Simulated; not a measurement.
Run report: K₂S, band-structure calculation

- system: K₂S (3 atoms in the cell)
- method: DFT, PBEsol, all-electron LAPW, scalar-relativistic, no spin polarisation

The structure derives from an entry of the Crystallography Open Database. Its volume is 0.65 times that of the source entry. It belongs to a series of runs on one base structure; here: volume scaled by 0.65, LAPW.

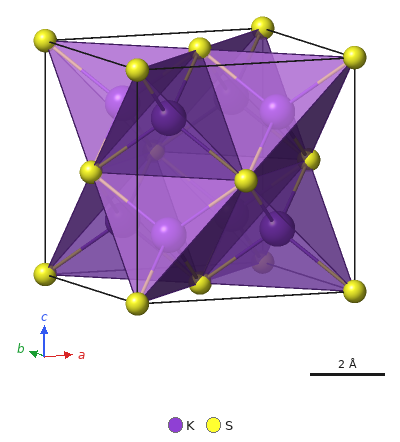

**Figure 1.** The structure as given in the input (polyhedral view of the cell 4 times as large as that of the calculation, set on its symmetry axes, seen slightly off an axis; polyhedra are completed across the faces of the cell). An atom can appear more than once, as a periodic image.

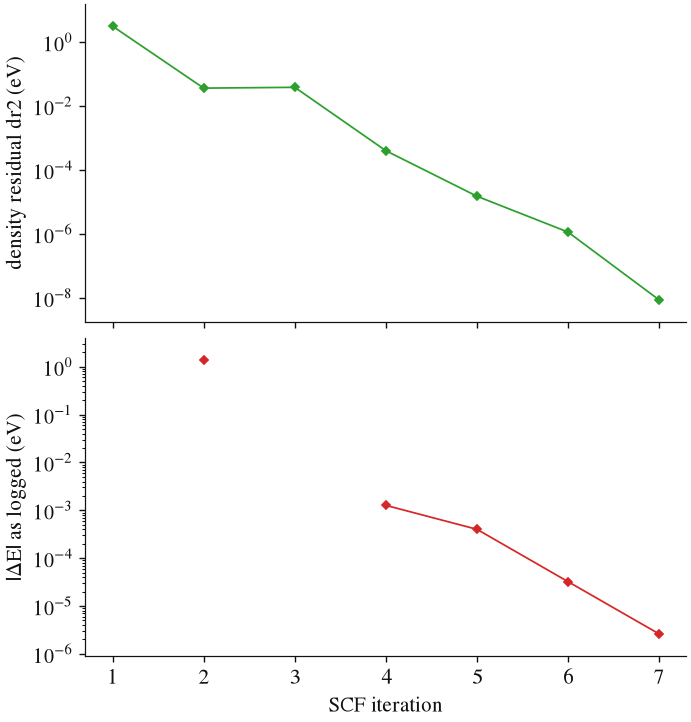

**Figure 2.** Convergence of the self-consistent field: density residual dr2 and size of the energy change against the SCF iteration. The residual falls almost steadily, with no more than small rises.

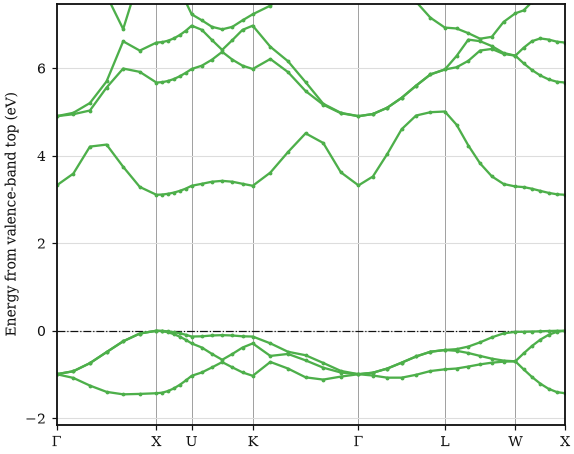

**Figure 3.** Band structure along Γ–X–U–K–Γ–L–W–X, with energies from the valence-band top. There is a gap of 3.11 eV on this path, direct, at X.

These pictures come from the run below.

**Input**
```yaml
crystal:
  lattice:
    - [0.0, 3.2011866138, 3.2011866138]
    - [3.2011866138, 0.0, 3.2011866138]
    - [3.2011866138, 3.2011866138, 0.0]
  atoms:
    - { symbol: K, position: [0.25, 0.25, 0.25] }
    - { symbol: K, position: [0.75, 0.75, 0.75] }
    - { symbol: S, position: [0.0, 0.0, 0.0] }
kpoints:
  mp_grid: { grid: [7, 7, 7] }
  band_path:
    path:
      - [0.0, 0.0, 0.0]
      - [0.5, 0.0, 0.5]
      - [0.625, 0.25, 0.625]
      - [0.375, 0.375, 0.75]
      - [0.0, 0.0, 0.0]
      - [0.5, 0.5, 0.5]
      - [0.5, 0.25, 0.75]
      - [0.5, 0.0, 0.5]
    npoints: 6
scf:
  occupations: { method: fermi_dirac, width: 0.03 }
hamiltonian:
  xc: pbesol
  pseudopotentials: { kind: all_electron, lapw: { basis_error: 0.001 } }
output:
  forces: true
  stress: true
  eigenvalues: true
  populations: true
```

Run as:
```bash
dft run input.yaml --threads 1 --pin off --max-ram 3072MiB --backend cpu --events-out ev --progress --plain --runs-dir out
```

**The program's output**
```
K: projections on atomic orbitals take those of the free atom 1s2 2s2 2p6 3s2 3p6 4s1, of charge +0.00 (hamiltonian.pseudopotentials.projection_atoms)
S: projections on atomic orbitals take those of the free atom 1s2 2s2 2p6 3s2 3p4, of charge +0.00 (hamiltonian.pseudopotentials.projection_atoms)
LAPW: plane waves up to 6.746 Å⁻¹, error target 1.0e-3 eV per atom; small_component_spin mean_spin; S in spheres of 1.329 Å, 14 of its electrons in bands, Dirac shells []; K in spheres of 1.444 Å, 15 of its electrons in bands, Dirac shells [] (how accurate: hamiltonian.pseudopotentials.lapw.basis_error, Limitations)
Engine: dft, x86_64-unknown-linux-gnu
Pseudopotentials: kind: all_electron
Pseudopotential: K, LAPW, valence charge 15, lapw/all_electron/scalar/gaussian/K, Koelling and Harmon's equation, gaussian nucleus
Pseudopotential: S, LAPW, valence charge 14, lapw/all_electron/scalar/gaussian/S, Koelling and Harmon's equation, gaussian nucleus
Functional definition: PBEsol
  exchange = pbesol_x
  correlation = pbesol_c
Crystal: 3 atoms, lattice volume = 65.609 Å³
Basis set: ecut = 173.4039122083021 eV, 331 PW (Γ), exchange–correlation at level 2
Bands: 27, of which v1, the nominal top of the filled ones, is band 22 counted from 1 (21 counted from 0)
Symmetry: 48 space group operations
Space group: Fm-3m (ITA 225), of the structure as read, at distance tolerance 4.0e-5 Å
k-points: 20 of 343
Non-local potential: K, projectors of the file, none
Non-local potential: S, projectors of the file, none
Initial density: superposition of atomic densities (chi_scale 0.1, normalization cell, long waves kept (reshape's long-wave potential 0.00 eV rms))
Initial wavefunctions: plane waves of lowest kinetic energy (no species holds an atomic orbital)
Functional: x = pbesol(κ = 0.804, μ = 0.12345679012345678), c = pbesol(β = 0.046)
iter 1 solved again at ethr=7.18e-3 eV; its pass at ethr=1.00e-1 eV (dr2=3.16e0 eV) is discarded
SCF iter   1: F=—  HF=-43574.515089 eV  |F-HF|=—  |Δ(HF+E_count)|=         —  Δρ=4.31e-2  dr2=3.16e0  ethr=7.18e-3  ⟨swp⟩=2.0  Hψ=3504  notcnv=0
preconditioner: auto → none  [insulator: Δε(μ)=4.934 eV  Ē_g=15.094 eV  σ=0.030 eV  W_gap=1.00  n_scr=14 (ndim 8)  ℏωp=20.5 eV  f_vac=0.000  D(μ)=0.00/eV (n_scr^D=0)  ε∞_Penn≈2.8]
iter 2 solved again at ethr=8.30e-5 eV; its pass at ethr=7.18e-3 eV (dr2=3.65e-2 eV) is discarded
SCF iter   2: F=—  HF=-43573.142501 eV  |F-HF|=—  |Δ(HF+E_count)|=    1.37e0  Δρ=8.10e-3  dr2=3.66e-2  ethr=8.30e-5  ⟨swp⟩=2.0  Hψ=2937  notcnv=0
SCF iter   3: F=—  HF=-43573.063568 eV  |F-HF|=—  |Δ(HF+E_count)|=         —  Δρ=4.90e-3  dr2=3.88e-2  ethr=8.30e-5  ⟨swp⟩=3.0  Hψ=1975  notcnv=0
the basis was enlarged: its passes take 549.4 KiB over the memory plan, 1 of 1 planned eigensolver slots
SCF iter   4: F=—  HF=-43573.064841 eV  |F-HF|=—  |Δ(HF+E_count)|=   1.27e-3  Δρ=6.34e-4  dr2=4.03e-4  ethr=8.30e-5  ⟨swp⟩=2.4  Hψ=1812  notcnv=0
SCF iter   5: F=—  HF=-43573.065242 eV  |F-HF|=—  |Δ(HF+E_count)|=   4.01e-4  Δρ=1.27e-4  dr2=1.52e-5  ethr=9.15e-7  ⟨swp⟩=3.0  Hψ=1850  notcnv=0
SCF iter   6: F=—  HF=-43573.065274 eV  |F-HF|=—  |Δ(HF+E_count)|=   3.23e-5  Δρ=2.75e-5  dr2=1.15e-6  ethr=3.45e-8  ⟨swp⟩=3.0  Hψ=1847  notcnv=0
SCF iter   7: F=-43573.065277 eV  HF=-43573.065277 eV  |F-HF|=1.16e-8  |Δ(HF+E_count)|=   2.61e-6  Δρ=2.69e-6  dr2=8.68e-9  ethr=2.61e-9  ⟨swp⟩=3.0  Hψ=1866  notcnv=0
SCF 1 converged in 7 iterations: F = -43573.065277 eV  dr2 = 8.68e-9
NSCF: frozen V_eff on 43 k-points
SCF converged after 7 iterations
Free energy (F): -43573.065277 eV
Harris-Foulkes:  -43573.065277 eV  (|F-HF|=1.16e-8)
Internal energy: -43573.065277 eV  (E = F + TS)
E sigma→0 (E₀):  -43573.065277 eV
Fermi energy:    8.530565 eV
--- Per-component energies (eV) ---
  E_band       = -4539.401173
  E_kinetic    = 43861.992244
  E_xc         = -2463.626274
  E_electrostatic = -84971.431247  (all electrons and nuclei)
  E_smearing   = -0.000000  (= −TS)
  E_closure    = 0.000000  (closes the sum)
  E_atoms      = -43564.693474  (free atoms, spherical and without spin; not in F)
  Σ components = -43573.065277   (vs F -43573.065277, Δ=0.00e0)
  Basis errors (estimates in eV, not in F): energy 4.3e-4 per atom: plane waves 3.8e-4 (2.2e-4 summed), levels above the bands 2.5e-94, relativity 8.9e-9, radial functions 4.1e-5, core shells 4.1e-7; eigenvalues (radial functions only) 8.2e-6; not estimated: angular momenta, meshes, grids; target (lapw.basis_error) 1.0e-3; muffin-tin radii S 1.329 Å, K 1.444 Å
--- Forces (eV/Å), atoms counted from 1 ---
  atom   1  K      0.00000000     0.00000000     0.00000000
  atom   2  K      0.00000000    -0.00000000    -0.00000000
  atom   3  S     -0.00000000     0.00000000     0.00000000
  max |Σ_I F_I| component: 4.16e-17 eV/Å
--- Stress (GPa, compression-positive) ---
       19.990920       0.000000      -0.000000
        0.000000      19.990920      -0.000000
       -0.000000      -0.000000      19.990920
  P = ⅓ Tr σ = 19.9909 GPa (199.909 kbar)
--- Band table (eV; the first three rows and the last of 20) ---
  k-point 0: bands = ["-265.8361", "-265.8361", "-265.8361", "-265.8361", "-265.8361", "-265.8361", "-195.0781", "-140.1127", "-140.1127", "-140.1127", "-21.8210", "-21.3885", "-5.6546", "-5.6546", "-5.6546", "-4.9216", "-4.9216", "-4.9216", "-3.2762", "5.9536", "5.9536", "5.9536", "10.2688", "11.8505", "11.8505", "15.8387", "15.8387"]
  k-point 1: bands = ["-265.8361", "-265.8361", "-265.8361", "-265.8361", "-265.8361", "-265.8361", "-195.0781", "-140.1127", "-140.1127", "-140.1127", "-21.7979", "-21.4084", "-5.6665", "-5.6289", "-5.6289", "-5.1645", "-4.9687", "-4.9687", "-2.9947", "5.8854", "6.0502", "6.0502", "10.8199", "11.9933", "11.9933", "15.0093", "15.7294"]
  k-point 2: bands = ["-265.8361", "-265.8361", "-265.8361", "-265.8361", "-265.8361", "-265.8361", "-195.0781", "-140.1127", "-140.1127", "-140.1127", "-21.7342", "-21.4648", "-5.8131", "-5.5517", "-5.5517", "-5.4160", "-5.0935", "-5.0935", "-2.5484", "5.8960", "6.2793", "6.2793", "11.7276", "12.3854", "12.3854", "14.4881", "15.3506"]
  k-point 19: bands = ["-265.8361", "-265.8361", "-265.8361", "-265.8361", "-265.8361", "-265.8361", "-195.0781", "-140.1127", "-140.1127", "-140.1127", "-21.5996", "-21.5823", "-6.5822", "-6.0025", "-5.5315", "-5.2480", "-4.7862", "-4.7053", "-2.1885", "6.1265", "6.3918", "6.8702", "10.2992", "13.1075", "13.5278", "14.0123", "14.8892"]
--- Löwdin populations: 3 sites ---
  site symbol       q [e]
     0      K     18.2558
     1      K     18.2558
     2      S     17.2788
  spilling = 0.003883 (of n_electrons = 54.000000)
```

**File populations.tsv**
```
# site	symbol	l	j	q
# orbitals = lowdin
# n_electrons = 54.000000
# spilling = 0.003883
# projection_atom_K: 1s2 2s2 2p6 3s2 3p6 4s1
# projection_atom_S: 1s2 2s2 2p6 3s2 3p4
0	K	0_1S	-	1.999960
0	K	0_2S	-	1.997525
0	K	0_3S	-	1.932890
0	K	0_4S	-	0.350872
0	K	1_2P	-	5.999962
0	K	1_3P	-	5.974557
1	K	0_1S	-	1.999960
1	K	0_2S	-	1.997525
1	K	0_3S	-	1.932890
1	K	0_4S	-	0.350872
1	K	1_2P	-	5.999962
1	K	1_3P	-	5.974557
2	S	0_1S	-	1.999922
2	S	0_2S	-	1.994927
2	S	0_3S	-	1.809303
2	S	1_2P	-	5.999753
2	S	1_3P	-	5.474863
```

**Key numbers**

| quantity | value |
| --- | --- |
| outcome | converged |
| space group (tolerance 0.01 Å) | Fm-3m (225) |
| electrons in bands | 44 |
| free energy | −43573.0653 eV |
| Fermi energy | 8.531 eV |
| gap on the k-point mesh | 3.22 eV |
| pressure | 19.99 GPa |
| largest force (length of the vector) | under 0.001 eV/Å |
| hardware | 1 thread of Intel Xeon (Granite Rapids), 32 GiB of memory available, shared host |
| wall time | 5 s |
| peak memory | 0.28 GiB |

The cell is under a pressure of 20.0 GPa at this level, so it is not at its volume of zero pressure.
